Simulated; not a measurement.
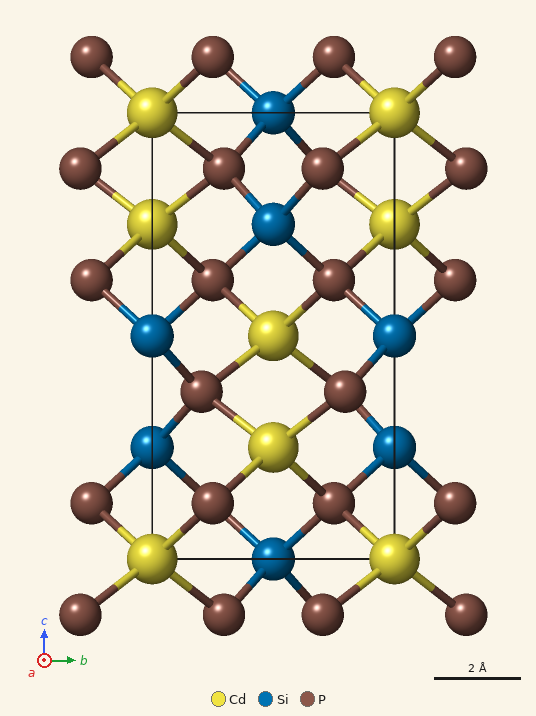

Ball-and-stick drawing of the structure, looking along the a axis. The edges of the conventional unit cell are marked. Some neighbours outside the box are added.

Edges and angles: a = 5.69 Å, b = 5.69 Å, c = 10.48 Å, α = 90.00°, β = 90.00°, γ = 90.00°.

The composition is CdSiP2.

What kind of lattice is this?

Body-centred tetragonal.

What does the coordination shell of P look like?

Each P has two Cd and two Si in a distorted tetrahedral arrangement (about 2.6 Å to Cd, 2.3 Å to Si).

What is Cd bonded to?

Each Cd has four P in a distorted tetrahedral arrangement at about 2.6 Å.

What kind of network do the bonds form?

The bonds build a three-dimensional framework.

It goes back to a structure listed in the Materials Project. Earlier steps of the study may have refined or changed the cell and positions. It was the input of a calculation with the program.

The LDA single point behind this (8 atoms in its input) took 11 s of wall time on 2 threads of AMD EPYC 7R13 (Zen 3), with a peak memory of 0.61 GiB. The host was shared, and the program was a development build.
